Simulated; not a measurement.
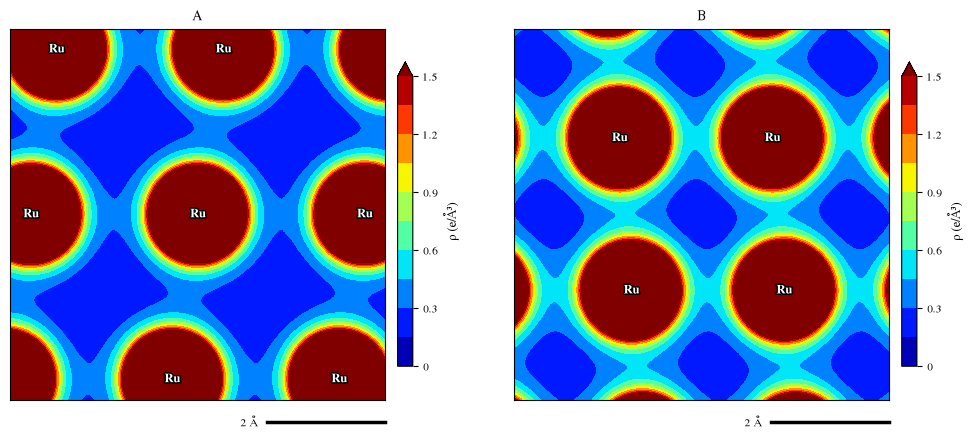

Ru. The valence electron density of two cells that differ in size and shape, on the (101) plane of each (indices in the axes of the calculation cell), at one length scale and on one colour scale: A has 14.6 Å³ an atom and B 12.7.

The calculation used DFT PBE, scalar-relativistic, plane waves, PAW.

In a PAW calculation such maps are meaningful between the atoms, not at the nuclei.

**What changes from the larger cell to the smaller?**

From the larger cell to the smaller, one Ru–Ru contact goes from 2.83 to 2.59 Å, and the density at its midpoint from 0.32 to 0.47 e/Å³; the pressure goes from −10 to 32 GPa.

Run times: of two timed runs behind this (PBE single point), the shorter needed 5.2 s of wall time and the longer 5.3 s, on one thread of Intel Xeon 6975P-C (Granite Rapids). The hosts were shared, and the program was a development build.
